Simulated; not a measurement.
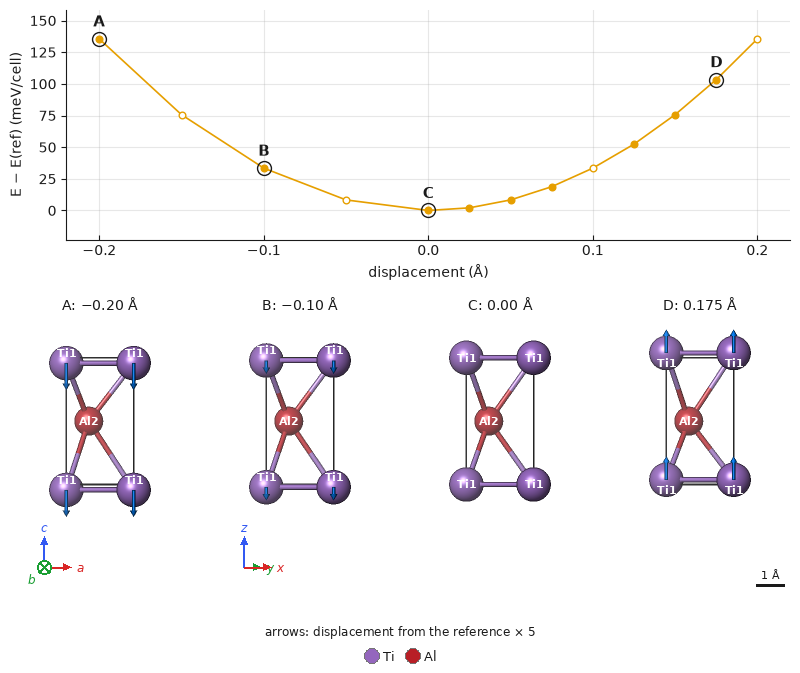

Crystalline TiAl (P-6m2): the whole Ti sublattice is shifted rigidly, along Cartesian [0 0 1], all else fixed. The lettered frames are marked on the plot. Hollow markers are points alike by symmetry, not computed again. A ball-and-stick model of the cell of the calculation, seen along the b axis. Blue arrows: displacements from the reference.

Method: DFT PBEsol, scalar-relativistic, plane waves, PAW. Set-up: plane-wave cutoff 420 eV; k-point mesh 18 × 18 × 10; occupations gaussian; smearing width 0.15 eV; no spin polarisation. Energies (free energies at the smearing named) are counted from the cell as listed in its source, which wasn't relaxed.

### Read off the main features of the energy profile.

Of the computed points the lowest is at the displacement 0.00 Å, 0.0 meV/cell. A fit over the points gives a curvature at zero of about 6.7 eV/Å² per cell. The well is symmetric. At the highest point the shortest interatomic distance is 2.71 Å, against 2.87 Å in the reference. The distortion takes the space group from P-6m2 to P3m1.

Cost: 9 of the runs behind this (PBEsol single point; inputs of 2 atoms) needed 20 to 35 s of wall time each (median 24 s), on one thread of Intel Xeon at 2.5 GHz (Skylake/Cascade Lake). The hosts were shared with other jobs. The program was a development build.
